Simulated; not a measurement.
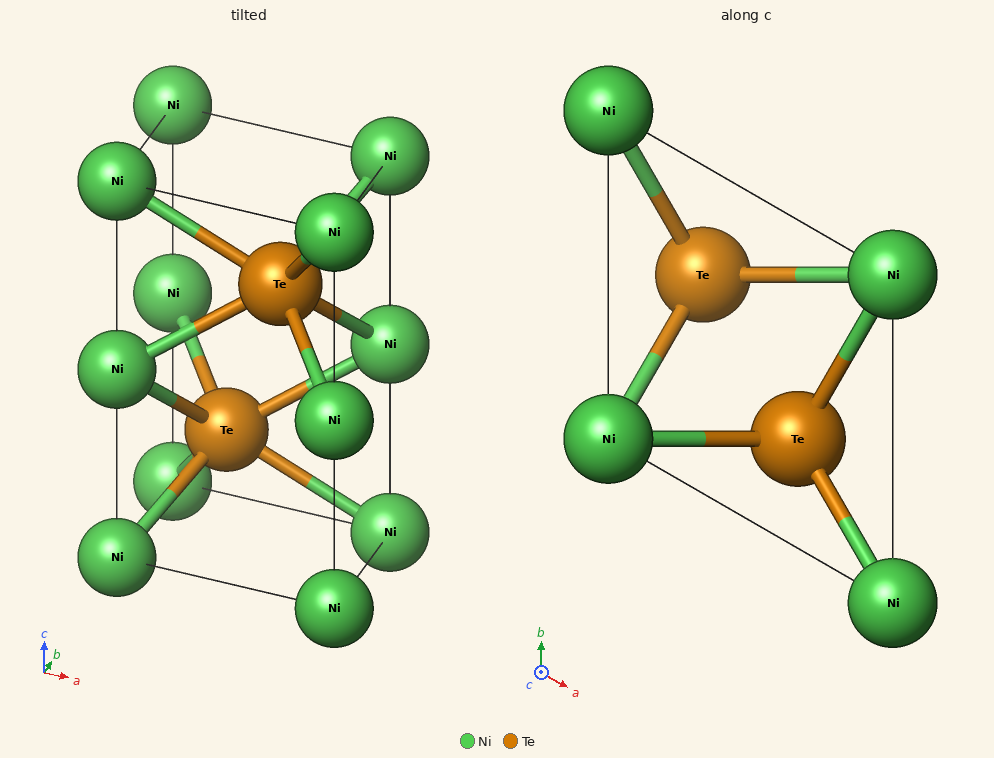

Structure drawing (ball-and-stick), viewed slightly off an axis and along the c axis. Atoms at the boundary of the conventional unit cell (the box) are drawn once for each face, edge or corner they touch.

> Work out the formula from the picture.

NiTe. The cell holds 2 Ni, 2 Te, counting shared atoms by their share.

> To which lattice type does it belong?

Primitive hexagonal.

> Which space group describes the structure?

P6_3/mmc (No. 194), with Ni on 2a and Te on 2c.

> Is the bonded network molecular, chain-like, layered or three-dimensional?

The bonds build a three-dimensional framework.

The model was built from a structure as deposited in the Crystallography Open Database. Earlier steps of the study may have refined or changed the cell and positions. It was run through an electronic-structure code as a DFT input.

Cost: the run behind this (4 atoms in its input) needed 10 s of wall time on 4 threads of Intel Xeon Platinum 8375C (Ice Lake), with a peak memory of 0.67 GiB. The host was shared, so the time is rough. The program was a development build.
